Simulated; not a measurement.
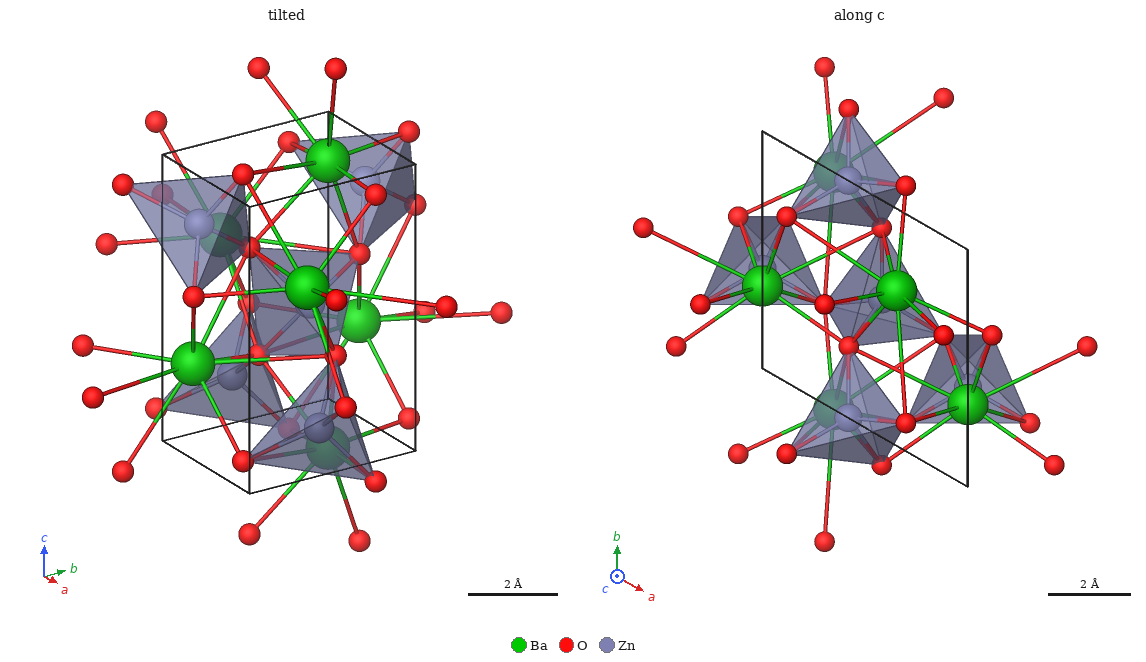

A polyhedral rendering, viewed slightly off an axis and along the c axis. The parallelepiped is the conventional unit cell. A few atoms beyond the faces are included. Cell: a = 5.81 Å, b = 5.81 Å, c = 6.65 Å, α = 90.00°, β = 90.00°, γ = 120.00°.

The geometry is that of a structure as deposited in the Crystallography Open Database, scaled to 96.1 % of the listed volume, without relaxation. It went into a calculation with the program.

In words:

Answer. It has the composition BaZnO₂. Its lattice is primitive hexagonal, its space group P3_121 (No. 152). There are 12 atoms in the cell: 3 Ba, 3 Zn, 6 O.

All computed values are from the program, DFT, PAW plane waves, r2SCAN. Settings: plane waves up to 500 eV, a 5×5×4 mesh of k-points, Fermi-Dirac smearing of 0.051 eV, no spin polarisation.

Does it come out as a metal, or with a gap?

Answer. An insulator at this level, with a gap of 3.00 eV on the k-mesh.

What are the atomic charges by Bader's partition?

Answer. Ba +1.53 e; Zn +1.22 e; O -1.37 e.

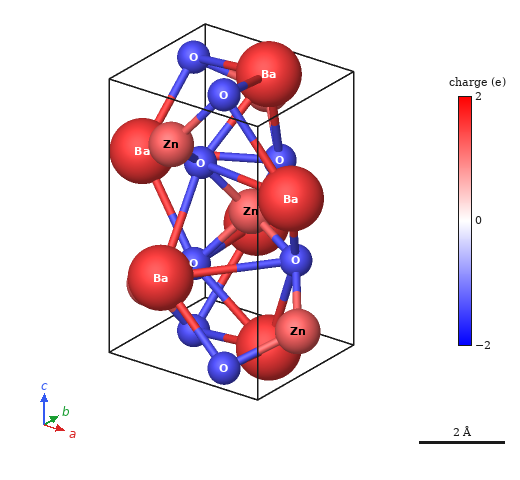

The atoms coloured by those charges. The run's cell of 12 atoms is drawn, so axes and origin can differ from the first picture.

Is this an equilibrium geometry for the method given?

Answer. No. The largest force is 0.55 eV/Å, on O. The pressure is 3.7 GPa, so the cell would expand.

Time and hardware: the run behind this (12 atoms in its input) needed 97 s of wall time on one thread (processor not recorded). The program was a development build.
